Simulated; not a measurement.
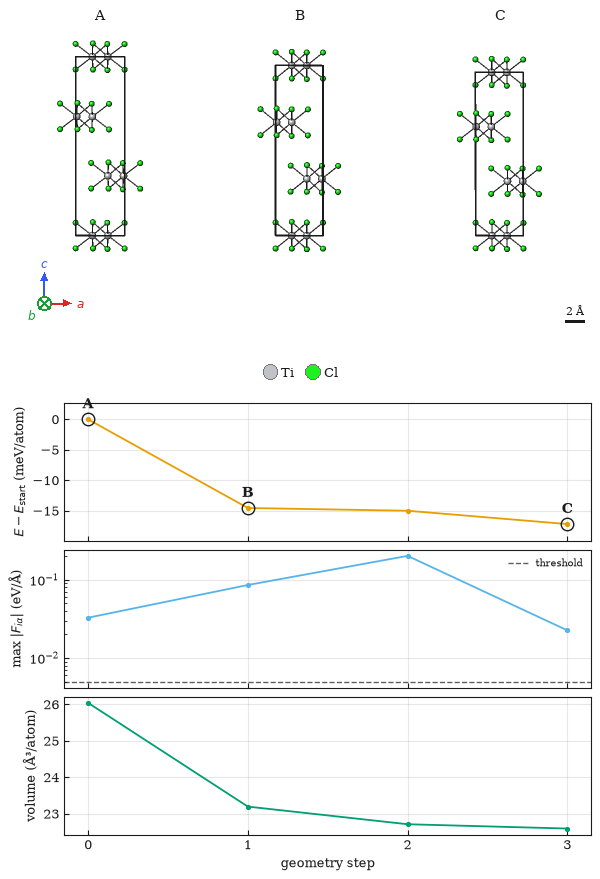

Frames of a relaxation of a crystal of TiCl3 (set up in C2/m), marked on the history of the run. Style: ball-and-stick. Shown: the cell of the calculation, along the b axis.

Level of theory: DFT PBE+D3(BJ), scalar-relativistic, plane waves, PAW. Set-up: plane-wave cutoff 420 eV; k-point mesh 8 × 8 × 2; occupations gaussian; smearing width 0.1 eV; collinear spin; cell and atoms relaxed; force threshold 0.005 eV/Å; at most 80 steps.

Question: Describe the path.

Answer: The run was cut off at its time limit before the relaxation converged, so the last structure is only a point on the way. After 3 geometry steps the energy has fallen by 17.2 meV per atom. The largest force component goes from 0.033 to 0.023 eV/Å. Pressure: −1.34 GPa at the start and −0.05 GPa at the end. The largest moves relative to the cell, 0.19 Å, are those of Cl atoms. Largest moves by element: Cl 0.19 Å, Ti 0.06 Å. The drawn cell changes as follows: a = b 6.098 → 5.945 Å (−2.5 %), c 19.338 → 17.658 Å (−8.7 %); the volume changes by −13.2 %. Near-neighbour distances that change, for instance: Cl–Ti 2.467 → 2.450 Å, Cl–Ti 2.418 → 2.401 Å, Cl–Ti 2.402 → 2.389 Å. Bond angles that change, for instance: Cl–Ti–Cl 171.2° → 174.0°, Cl–Ti–Cl 91.2° → 93.6°, Ti–Cl–Ti 88.8° → 86.4°. The space group stays C2/m (No. 12). From step 0 to 1: Cl atoms move most (0.12 Å), volume −10.9 %, energy −14.5 meV per atom. From step 1 to 3: Cl atoms move most (0.07 Å), volume −2.6 %, energy −2.6 meV per atom.

```
step  E − E(0), meV/atom  largest force component, eV/Å  pressure, GPa  volume, Å³/atom
   0                0.00                         0.0328          -1.34           26.044
   1              -14.53                         0.0859          -0.29           23.197
   2              -14.98                         0.2027           0.90           22.713
   3              -17.17                         0.0226          -0.05           22.595
```

Cost: the PBE+D3(BJ) cell relaxation behind this (24 atoms in its input) was stopped at its time limit after 29 min of wall time on 4 threads of Intel Xeon at 2.5 GHz (Skylake/Cascade Lake), with a peak memory of 5 GiB. The command was `dft run input.yaml --threads 4 --pin off --max-ram 9216MiB --backend cpu --events-out ev --progress --plain --runs-dir out`. The host was shared, so the time is rough. The program was a development build.
